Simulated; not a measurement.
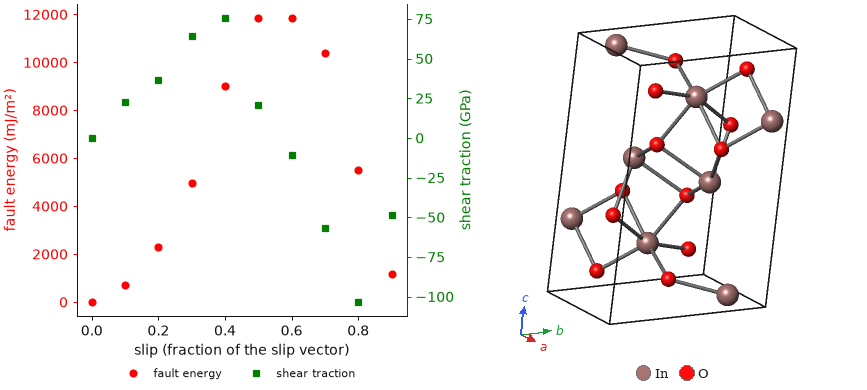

The picture above shows the fault energy and shear traction against slip for In₂O₃, space group R-3c (No. 167). The cell is drawn beside the plot.

Starting cell:
```
CELL_PARAMETERS angstrom
-5.46179 0.00000 0.00000
-2.73089 -4.73004 0.00000
-2.73089 -1.57668 9.58143
ATOMIC_POSITIONS crystal
In 0.32116 0.32116 0.53652
In 0.82116 0.82116 0.03652
In 0.42884 0.42884 0.21348
In 0.92884 0.92884 0.71348
In 0.17884 0.17884 0.96348
In 0.67884 0.67884 0.46348
In 0.07116 0.07116 0.28652
In 0.57116 0.57116 0.78652
O 0.57947 0.87500 0.87500
O 0.07947 0.37500 0.37500
O 0.17053 0.57947 0.87500
O 0.67053 0.07947 0.37500
O 0.87500 0.17053 0.87500
O 0.37500 0.67053 0.37500
O 0.92053 0.62500 0.62500
O 0.42053 0.12500 0.12500
O 0.32947 0.92053 0.62500
O 0.82947 0.42053 0.12500
O 0.62500 0.32947 0.62500
O 0.12500 0.82947 0.12500
```

Method: rigid slide of a crystal across a plane by tilting cell vector c, one fault a cell, unrelaxed, by plane-wave density functional theory with PAW datasets, free energies less that of the undisturbed cell; scalar-relativistic. Level: LDA, no spin polarisation.

wave cutoff 420 eV; k mesh 6×6×3; occupations Gaussian; smearing width 0.05 eV; k shift (0, 0, 0) (mesh steps); start relaxed; height of the cut 0 (fraction of cell vector c); slip vector (1, 0) (multiples of cell vectors a and b).

Q: How high is the barrier to slip, and is there a metastable fault?

A: The highest fault energy among the points, a lower bound to the barrier to rigid slip along this vector, is 11900 mJ/m² at slip 0.6; no local minimum, hence no metastable fault, shows among the points.

Q: Read off the course of the shear traction.

A: It goes from 0 GPa at slip 0.0 to −48 GPa at 0.9, not monotonically, with a high of 76 GPa at 0.4 and a low of −103 GPa at 0.8.

Q: What does the calculation give for the spacing at cut?

A: 0.699 Å.

Limits of the calculation: atoms far too close at some points of the scan; gap closes along the scan on a mesh chosen for the insulator; odd k mesh can miss points on the zone edge.

Timing: 10 of the runs behind this (LDA single point; inputs of 20 atoms) took 40 s to 2 min of wall time each (median 96 s), on 2 threads of Intel Xeon at 2.5 GHz (Skylake/Cascade Lake). Launch command: `dft run input.yaml --threads 2 --pin off --max-ram 5120MiB --backend cpu --events-out ev --progress --plain --runs-dir out`. The hosts were shared with other jobs. The program was a development build.
